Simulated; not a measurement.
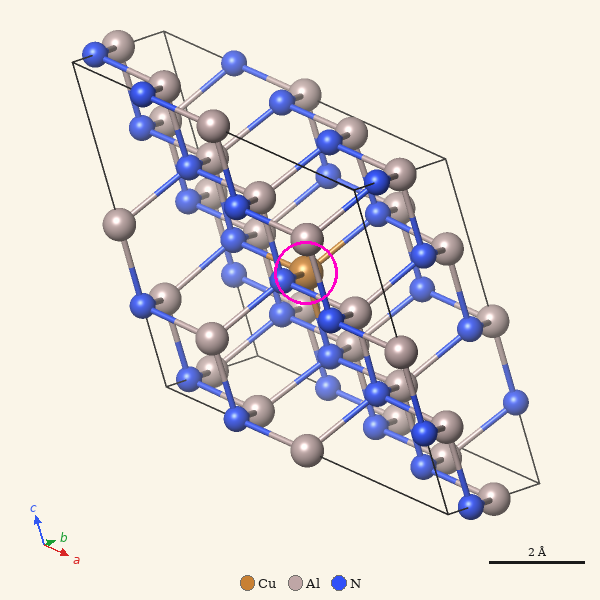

Ball-and-stick representation of a periodic structure, projected from a general direction. The supercell is outlined; an atom on or near a face, edge or corner is repeated at each equivalent position. The host is AlN, in a cell of 32 sites, and the cell carries a charge of +1. A ring marks the defect's site.

What kind of defect was put in?

Copper on an aluminium site (a substitutional impurity). It is bonded to four N in a tetrahedral arrangement at about 2.0 Å.

Setup: unnamed code, DFT PBE, scalar-relativistic, plane waves, PAW; plane waves to 420 eV, 2×2×2 k-mesh, Gaussian smearing of 0.01 eV, collinear spins.

Does the defect carry a magnetic moment?

Yes, 3.0 μB in the cell.

The atoms were relaxed in the host's cell with DFT PBE, scalar-relativistic, plane waves, PAW.

Timing: the PBE relaxation behind this (32 atoms in its input) needed 37 s (wall time) on 4 threads (processor not recorded). The program was a development build.
